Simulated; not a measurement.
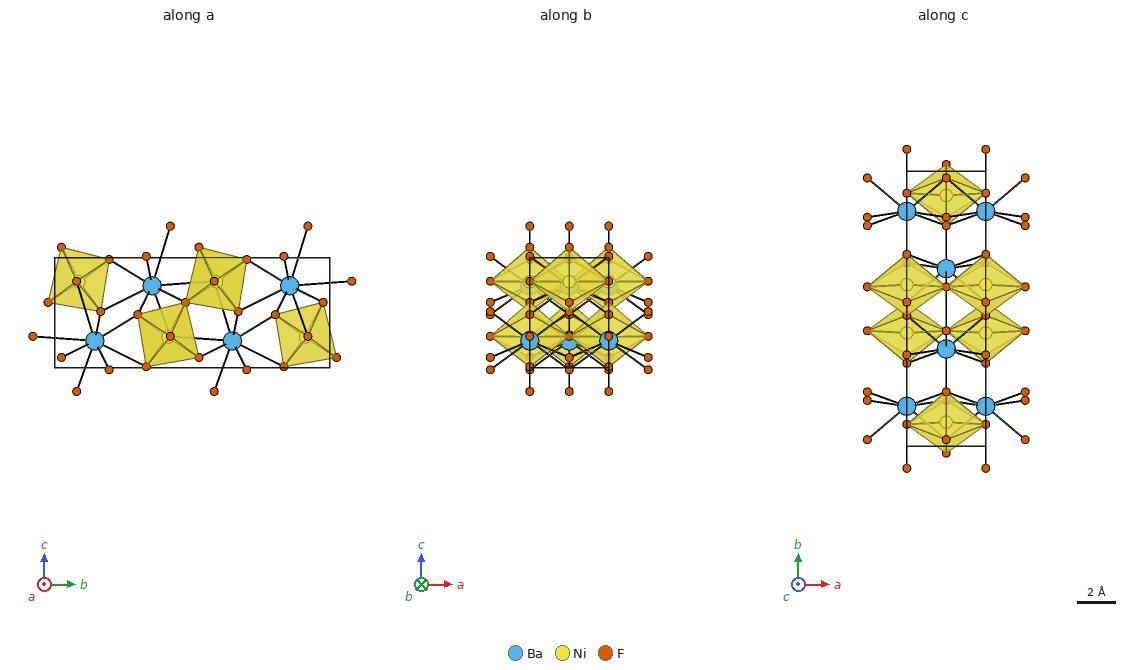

Polyhedral drawing of the structure, looking along the a axis, along the b axis and along the c axis. The conventional unit cell is outlined; an atom on or near a face, edge or corner is repeated at each equivalent position. Some neighbours outside the box are added.

The lattice constants are a = 4.174 Å, b = 14.543 Å, c = 5.828 Å, α = 90.00°, β = 90.00°, γ = 90.00°.

Sticks join Ba–F up to 3.47 Å, F–Ni up to 2.35 Å (cut-off distances).

The composition is BaNiF₄.

### To which lattice type does it belong?

Base-centred orthorhombic.

### How many neighbours does Ba have, and of what kind?

Each Ba has eleven F at about 2.6 to 3.3 Å.

### What is the coordination of Ni?

Six F in a distorted octahedral arrangement at about 1.9 to 2.1 Å.

### How do the bonded atoms link up through the crystal?

With all bonds counted the structure is a three-dimensional framework. Leaving out the bonds to Ba, what remains is NiF4 layers parallel to (010).

### What polyhedra appear, and what do they share?

The polyhedra are NiF6 octahedra; they share corners.

The geometry is that of a measured structure from the Crystallography Open Database, scaled to 101.1 % of the listed volume, without relaxation. It was run through an electronic-structure code as a DFT input.

Timing: the run behind this (12 atoms in its input) needed 61 s (wall time) on one thread (processor not recorded). The program was a development build.
